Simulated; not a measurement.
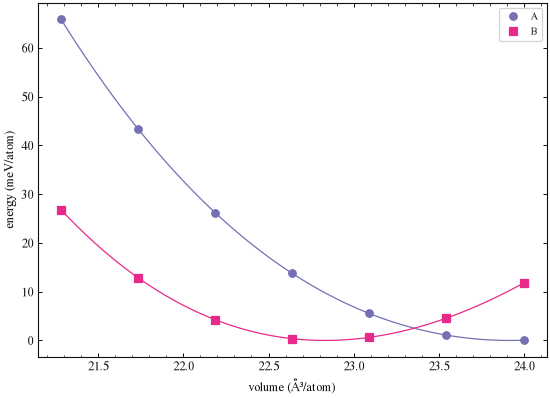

The figure compares two calculations of the energy against volume, each curve from its own zero. The first is for Ge, space group Fd-3m (No. 227).

The cell holds 2 atoms.

How it was computed, with an electronic-structure code: plane-wave DFT, no spin polarisation; energies at scaled volumes of the given cell, shape and fractions fixed, counted from the fit's minimum, third-order Birch-Murnaghan fit. Level: r2SCAN.

- k mesh: 8×8×8
- occupations: Fermi–Dirac
- smearing width: 0.05 eV
- potentials: built-in PAW
- wave cutoff: 500 eV
- density cutoff: 2000 eV

In the second, the level changes from r2SCAN to PBE. The second calculation uses wave cutoff 420.0 eV.

Question: Which of A and B is the second calculation, and what did the change do?

Answer: A. The equilibrium volume rises from 22.83 to 23.92 Å³/atom (+4.8 %) and the bulk modulus falls from 70.4 to 57.7 GPa (−18 %).

For PBE, limits of the calculation: the fit and the printed pressures may not fully agree, or the minimum may lie near the end of the range.

V0 and the bulk modulus come from third-order Birch–Murnaghan fits.

Wall time of the runs with 2 atoms in the input: PBE single point (7 runs), 0.82 to 1.1 s each; r2SCAN single point (7 runs), 1.8 to 2.5 s each; PBE equation of state, 6.3 s; r2SCAN equation of state, 15 s. They ran on 2 threads of Arm Neoverse V1. This isn't a like-for-like benchmark. The hosts were shared, and the program was a development build.
